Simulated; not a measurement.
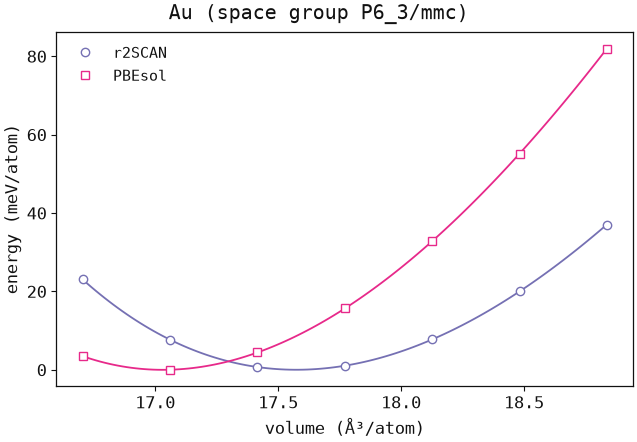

The plot gives the computed energy against volume, with one curve for each functional, for Au (space group P6_3/mmc).

Computed with an electronic-structure code: all-electron LAPW DFT, no spin polarisation; energies at scaled volumes of the given cell, shape and fractions fixed, counted from the fit's minimum, third-order Birch-Murnaghan fit. All runs: no spin polarisation.

```csv
setting,value
k mesh,11×11×6
occupations,Fermi–Dirac
smearing width,0.05 eV
potentials,"all electron LAPW, scalar relativistic"
```

The numbers behind the figure:

r2SCAN:
```csv
volume (Å³/atom),energy (meV/atom)
16.70,23.06
17.06,7.69
17.42,0.69
17.77,1.03
18.13,7.74
18.48,19.99
18.84,37.07
```

PBEsol:
```csv
volume (Å³/atom),energy (meV/atom)
16.70,3.49
17.06,0.03
17.42,4.42
17.77,15.64
18.13,32.81
18.48,55.15
18.84,81.95
```

Note: spin-orbit coupling left out, heavy elements; the atomic fractions, and in a volume scan the shape, are frozen while scaling, which makes layered, chain and framework solids too stiff.

Wall time of the runs with 2 atoms in the input: PBEsol equation of state, 3.7 min; r2SCAN equation of state, 4.7 min. They ran on one thread of Intel Xeon at 2.7 GHz. This isn't a like-for-like benchmark. The hosts were shared, and the program was a development build.
